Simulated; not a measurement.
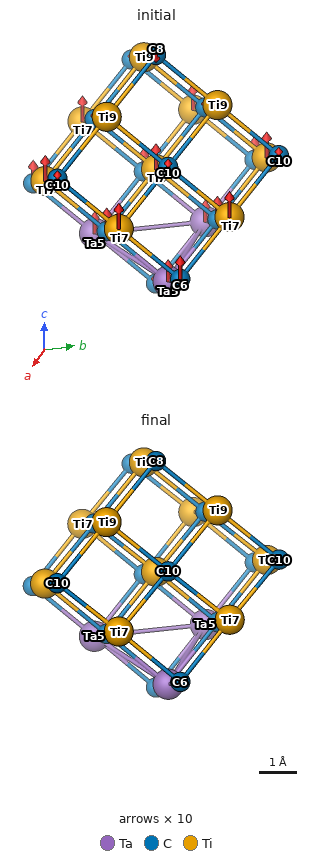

The structure of crystalline TaTiC$_{2}$ (set up in P-3m1) before (top) and after (bottom) a relaxation, at one scale. The red arrows give the displacements (the part carried along by the change of the cell is left out), 10 times their true length.

Style: ball-and-stick. Shown: the atoms within 4.2 Å of the atom that moves most (axes of the cell of the calculation), from a free direction.

Case: superlattice of 3 and 3 planes along [1 1 1].

Computed with an electronic-structure code, DFT PBE, scalar-relativistic, plane waves, PAW. (plane-wave cutoff 420 eV; k-point mesh 12 × 12 × 4; occupations gaussian; smearing width 0.1 eV; no spin polarisation; cell and atoms relaxed; force threshold 0.01 eV/Å; at most 45 steps)

**Summarise the run.**

The largest moves relative to the cell, 0.087 Å, are those of Ti atoms. Largest moves by element: Ti 0.087 Å, C 0.079 Å, Ta 0.074 Å. The volume changes by +0.5 %, with a = b 3.114 → 3.122 Å (+0.3 %), c 15.256 → 15.244 Å (−0.1 %). Near-neighbour distances that change, for instance: Ti–Ti 3.114 → 3.044 Å, C–Ti 2.202 → 2.172 Å, C–Ta 2.202 → 2.226 Å, Ta–Ti 3.114 → 3.126 Å. The space group stays P-3m1 (No. 164). Over 4 accepted moves (5 points after the start) the energy falls by 11.2 meV per atom. The largest force component goes from 0.68 to 0.0034 eV/Å. The pressure goes from 2.69 to 0.02 GPa. At 1 point the geometry stayed and the basis and grid were re-selected for the new cell (energy shift of 0.1 meV per atom at most each time). The run took 100 s on 2 threads of Arm Neoverse V2, on a shared host, peak memory 0.74 GiB.
